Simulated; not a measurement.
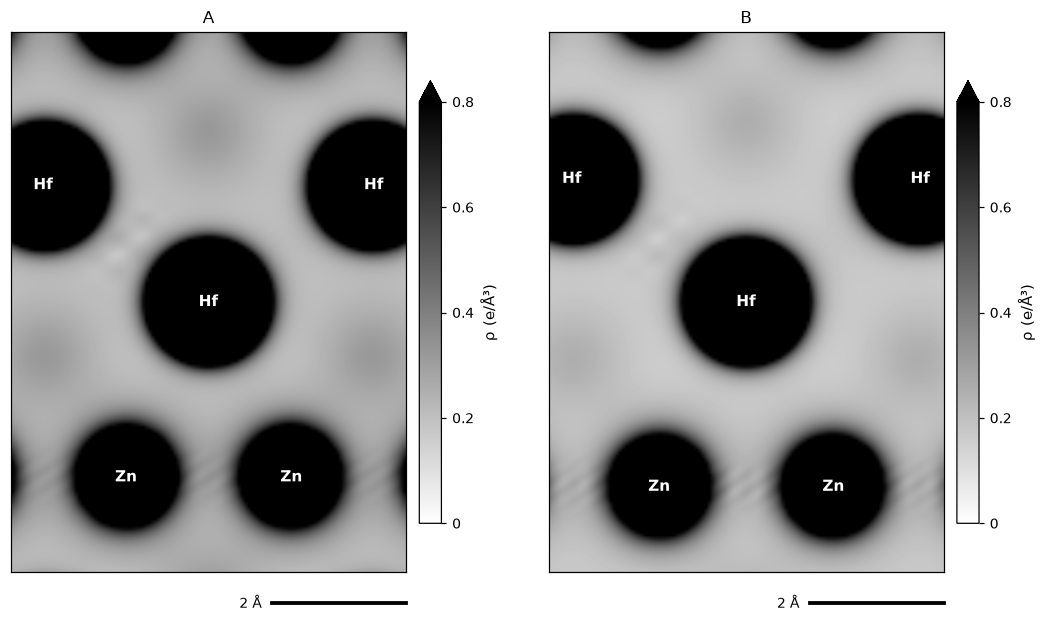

HfZn2. The valence pseudo-density of two cells that differ in size, on the (11̄0) plane of each (indices in the axes of the calculation cell), at one length scale and on one colour scale: B has 16.6 Å³ an atom and A 14.2.

Space group Fd-3m.

Method: DFT r2SCAN, scalar-relativistic, plane waves, PAW.

Core electrons are frozen (PAW), and the valence fields are smoothed inside the atomic spheres.

What does the compression do to the bonding and the properties?

Answer. From the larger cell to the smaller, Hf–Hf goes from 3.18 to 3.02 Å, and the density at its midpoint from 0.19 to 0.22 e/Å³, the ELF there from 0.30 to 0.25; Hf–Zn goes from 3.05 to 2.89 Å, and the density at its midpoint from 0.18 to 0.23 e/Å³; Zn–Zn goes from 2.60 to 2.47 Å, and the density at its midpoint from 0.26 to 0.34 e/Å³; the pressure goes from −3.4 to 20 GPa.

Of two timed runs behind this (r2SCAN single point; inputs of 6 atoms), the shorter took 9.5 s of wall time and the longer 20 s, on one thread of AMD EPYC 9R45 (Zen 5) or Intel Xeon Platinum 8488C (Sapphire Rapids). The hosts were shared, so the times are rough. The program was a development build.
